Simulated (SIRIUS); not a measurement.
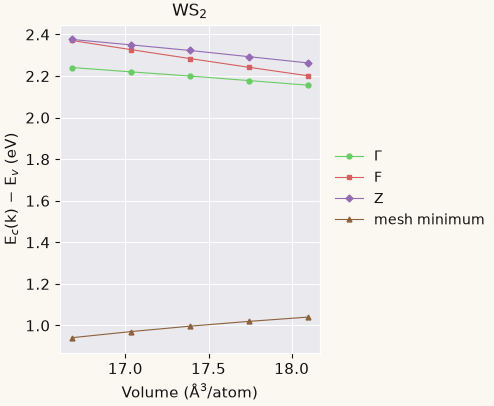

Lowest conduction level at each named k point, counted from the valence-band top at Z, and the lowest one over the whole k mesh (the mesh minimum, which lies off these points). In reduced coordinates of the cell that was run, F is (0.5, 0.5, 0) and Z is (0.5, 0.5, 0.5).

System: WS$_{2}$, space group R3m (No. 160), 3 atoms in the primitive cell. The cell is scaled at fixed shape and fractional positions. At 17.39 Å³/atom, a = 3.137 Å, c = 18.366 Å (hexagonal axes). Method: PBEsol, all-electron FP-LAPW, no spin polarisation, no spin-orbit coupling, 10×10×10 k mesh, Fermi-Dirac smearing of 0.05 eV (SIRIUS 7.12.0).

Q: How does each level move from 16.68 Å³/atom to 18.10 Å³/atom?

A: Γ falls by 0.08 eV, F falls by 0.17 eV, Z falls by 0.12 eV and the mesh minimum rises by 0.10 eV.

Q: What are the deformation potentials dE/d ln V?

A: Straight lines against ln V have slopes of −1.0 eV at Γ, −2.1 eV at F, −1.4 eV at Z and +1.2 eV at the mesh minimum.

The values:
| volume | Γ (eV) | F (eV) | Z (eV) | mesh minimum (eV) |
| --- | --- | --- | --- | --- |
| 16.68 Å³/atom | 2.24 | 2.37 | 2.38 | 0.94 |
| 17.03 Å³/atom | 2.22 | 2.33 | 2.35 | 0.97 |
| 17.39 Å³/atom | 2.20 | 2.28 | 2.32 | 1.00 |
| 17.74 Å³/atom | 2.18 | 2.24 | 2.29 | 1.02 |
| 18.10 Å³/atom | 2.16 | 2.20 | 2.26 | 1.04 |

Spin-orbit coupling is left out, which matters for W. LDA, GGA and most meta-GGA functionals understate gaps.

Run times: 5 timed runs behind this (PBEsol equation of state; inputs of 3 atoms) took 9.3 to 11 min of wall time each (median 10 min), on 2 threads of Intel Xeon at 2.5 GHz (Skylake/Cascade Lake). The hosts were shared with other jobs, which can slow a run.
